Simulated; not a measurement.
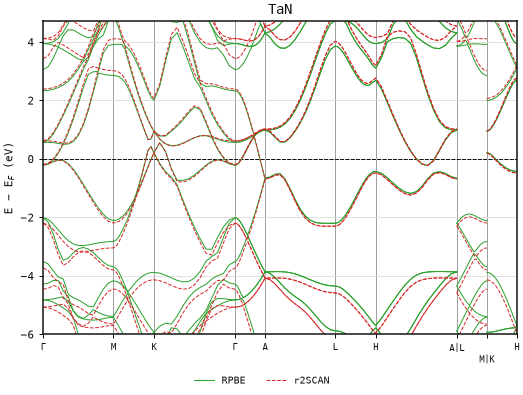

Band structures of NiAs-type TaN, space group P6_3/mmc (No. 194), 4 atoms in the cell (a = 2.922 Å, c = 5.917 Å (hexagonal axes)), by two methods on the same cell. Each is counted from its own Fermi level.

How do the methods compare?

Answer. Both give a metal. Levels within 1 eV of the Fermi level in either run differ by 0.03 eV on average and by 0.07 eV at most (between L and H). Filled levels 1 to 5 eV under it lie 0.18 eV higher on average in RPBE than in r2SCAN.

Settings. RPBE: built-in PAW, no spin polarisation, no spin-orbit coupling, 10×10×5 k mesh, 420 eV cutoff, Fermi-Dirac smearing of 0.05 eV. r2SCAN: built-in PAW, no spin polarisation, no spin-orbit coupling, 10×10×5 k mesh, 500 eV cutoff, Fermi-Dirac smearing of 0.05 eV.

The cell is at −6 GPa in r2SCAN and 4 GPa in RPBE. Spin-orbit coupling is left out, which matters for Ta. The PAW data sets were made with another functional. The usual form of TaN is the ε phase (P-62m).

Wall times with 4 atoms in the input: RPBE band structure, 3.9 s; r2SCAN band structure, 7.3 s. They ran on one thread of Intel Xeon at 2.3 GHz. Each time covers all that its run computed. The hosts were shared with other jobs. The program was a development build.
